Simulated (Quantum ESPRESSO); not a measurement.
## MoSi2: 7 runs along one coordinate

System: MoSi2 (I4/mmm, 3 atoms in the cell).
Method: Kohn-Sham DFT of a periodic cell, LDA, GBRV 1.5 LDA, no spin polarisation (Quantum ESPRESSO 7.5).

The 7 runs differ only in the geometry, by an even scaling of the cell at fixed fractional positions. The structure derives from an entry of the Crystallography Open Database.

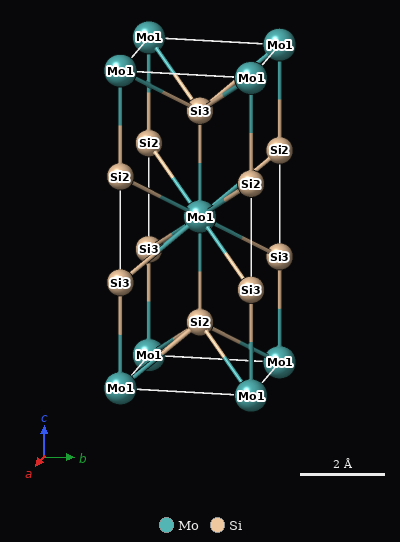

Figure 1. The structure of run 4 (ball-and-stick view of the cell 2 times as large as that of the calculation, set on its symmetry axes, seen slightly off an axis; atoms are numbered from 1 in the order of the input). An atom can appear more than once, as a periodic image.

### Input of run 4
```
&CONTROL
  calculation = 'scf'
  prefix = 'pwscf'
  outdir = './tmp'
  pseudo_dir = './pseudo'
  tprnfor = .true.
  tstress = .true.
  disk_io = 'nowf'
/
&SYSTEM
  ibrav = 0
  nat = 3
  ntyp = 2
  ecutwfc = 45
  ecutrho = 360
  nbnd = 18
  occupations = 'smearing'
  smearing = 'fd'
  degauss = 0.00367493
/
&ELECTRONS
  conv_thr = 6d-10
  electron_maxstep = 120
  mixing_beta = 0.5
/
ATOMIC_SPECIES
Mo    95.9500 mo_lda_v1.uspp.F.UPF
Si    28.0850 si_lda_v1.uspp.F.UPF
CELL_PARAMETERS angstrom
  -1.6000000000    1.6000000000    3.9305000000
   1.6000000000   -1.6000000000    3.9305000000
   1.6000000000    1.6000000000   -3.9305000000
ATOMIC_POSITIONS crystal
Mo     0.0000000000    0.0000000000    0.0000000000
Si     0.6670000000    0.6670000000    0.0000000000
Si     0.3330000000    0.3330000000    0.0000000000
K_POINTS automatic
12 12 12 0 0 0
```

Command:
```bash
OMP_NUM_THREADS=1 mpirun -n 2 pw.x -nk 2 -in pw.in > pw.out
```

Run 6 differs from it as follows:
```diff
-  -1.6000000000    1.6000000000    3.9305000000
-   1.6000000000   -1.6000000000    3.9305000000
-   1.6000000000    1.6000000000   -3.9305000000
+  -1.6210550461    1.6210550461    3.9822230367
+   1.6210550461   -1.6210550461    3.9822230367
+   1.6210550461    1.6210550461   -3.9822230367
```

### Results, with one run withheld

```tsv
run	volume per atom (Å³)	free energy per atom, from the lowest run given (meV)	pressure (GPa)
1	12.611	10.21	8.07
2	12.879	0.87	2.74
3	13.148	0.00	−2.02
4	13.416	6.70	−6.30
5	13.684	20.15	−10.10
6	13.953	?	?
7	14.221	64.57	−16.56
```

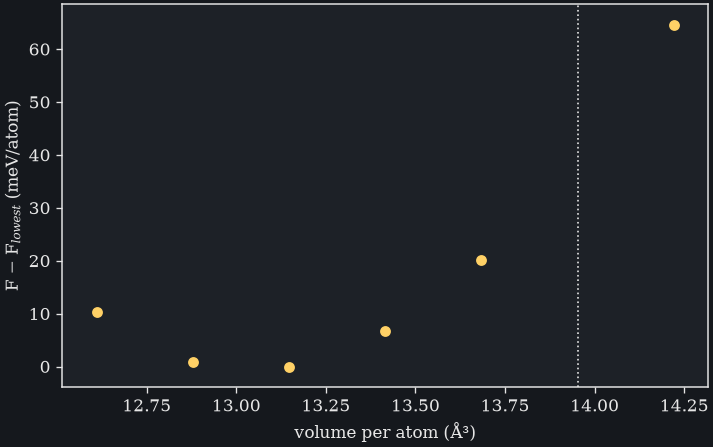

Figure 2. Free energy per atom of the runs given; the dotted line marks run 6.

Fit the runs given and predict run 6.

A cubic polynomial in V^(−2/3) (the Birch–Murnaghan form), fitted to the 6 runs given, misses them by under 0.01 meV per atom. With x = V^(−2/3) − 0.17806 Å⁻², it reads F = 3.1788 − 3118.2 x + 6.3861e+05 x² + 9.206e+05 x³ (meV per atom). At run 6 it gives 39.70 meV per atom, and the run itself gives 39.66. The slope of the fit gives a pressure −dF/dV of −13.32 GPa there, and the run prints −13.51 GPa. The two needn't agree exactly: the fit is approximate, and the printed stress carries an error of its own. The fit has its minimum at 13.041 Å³ per atom, where V d²F/dV² gives 230 GPa. Cell shape and fractional positions are held, so this is the stiffness under even scaling; the relaxed bulk modulus wasn't computed.

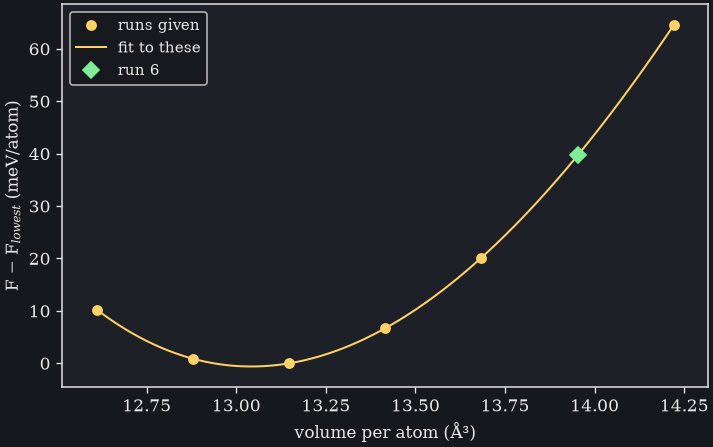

Figure 3. The fit and the withheld run.

### Some lines of the output (run 6)
```
[...]
     number of k points=   163  Fermi-Dirac smearing, width (Ry)=  0.0037
     total energy              =    -158.86652297 Ry
     total energy              =    -158.86987116 Ry
     total energy              =    -158.87891298 Ry
     total energy              =    -158.87969252 Ry
     total energy              =    -158.87975019 Ry
     total energy              =    -158.87975133 Ry
     total energy              =    -158.87975148 Ry
     total energy              =    -158.87975149 Ry
     the Fermi energy is    15.0872 ev
!    total energy              =    -158.87975149 Ry
     The total energy is F=E-TS. E is the sum of the following terms:
     Computing stress (Cartesian axis) and pressure
          total   stress  (Ry/bohr**3)                   (kbar)     P=     -135.14
```

Notes on the run: negative rho.

Cost: 7 timed runs behind this (LDA single point; inputs of 3 atoms) took 50 to 66 s of wall time each (median 65 s), on 2 MPI ranks of Arm Neoverse V1. The hosts were shared with other jobs.
